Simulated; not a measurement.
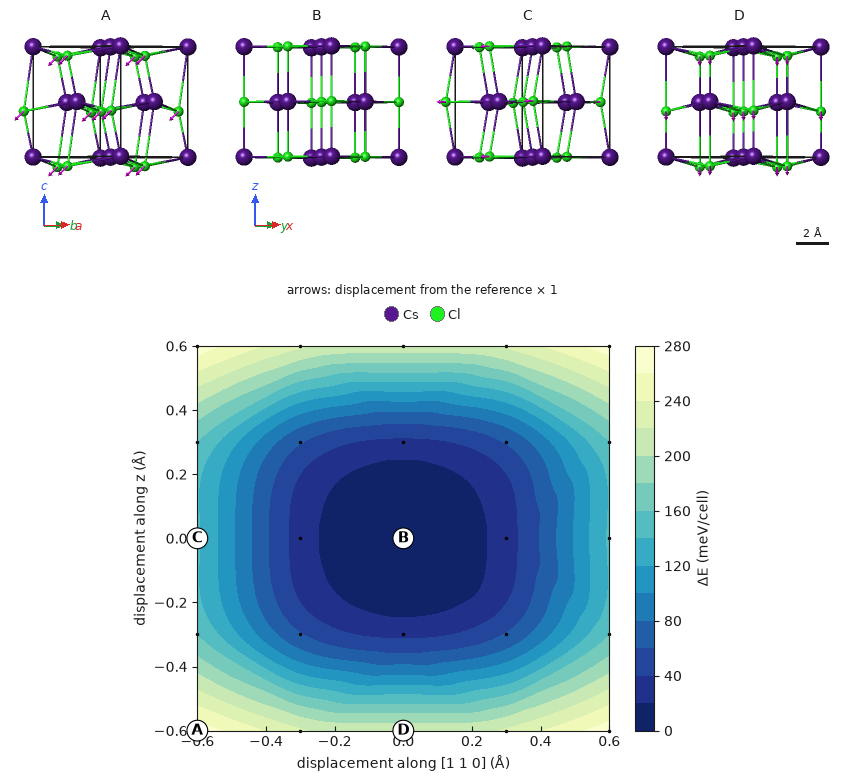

A scan of a crystal of CsCl (Fm-3m): the Cl atom (one in each cell of 2 atoms) is moved over the plane of the Cartesian directions [1 1 0] and z, all else fixed. The map is interpolated between the computed points (dots). The lettered frames are marked on it. The picture is a ball-and-stick view of the conventional cell (4 times the calculation's cell), seen nearly along the normal of the scanned plane. Purple arrows: displacements from the reference. Lengths and directions refer to the drawn axes.

The calculation used an electronic-structure code, DFT LDA, scalar-relativistic, plane waves, PAW. Set-up: plane-wave cutoff 420 eV; k-point mesh 6 × 6 × 6; occupations gaussian; smearing width 0.05 eV; no spin polarisation. Energies (free energies at the smearing named) are counted from the cell as listed in its source, which wasn't relaxed.

> What does the map show?

In pairs of (displacement along [1 1 0] (Å); displacement along z (Å)): the lowest computed point lies at (0.00, 0.00) (0.0 meV/cell), the highest at (−0.60, −0.60), (0.60, 0.60), (0.60, −0.60), (−0.60, 0.60) (270.9 meV/cell).  Over the ranges scanned the energy rises more along the second axis, the displacement along z. The frames lie at A (−0.60, −0.60): 270.9 meV/cell, B (0.00, 0.00): 0.0 meV/cell, C (−0.60, 0.00): 142.7 meV/cell, D (0.00, −0.60): 213.3 meV/cell.

Timing: 9 of the runs behind this (LDA single point; inputs of 2 atoms) needed 2.2 to 9.1 s of wall time each (median 6.2 s), on one thread of Arm Neoverse N1 or Arm Neoverse V2. Launch command: `dft run input.yaml --threads 1 --pin off --max-ram 2560MiB --backend cpu --events-out ev --progress --plain --runs-dir out`. The hosts were shared with other jobs. The program was a development build.
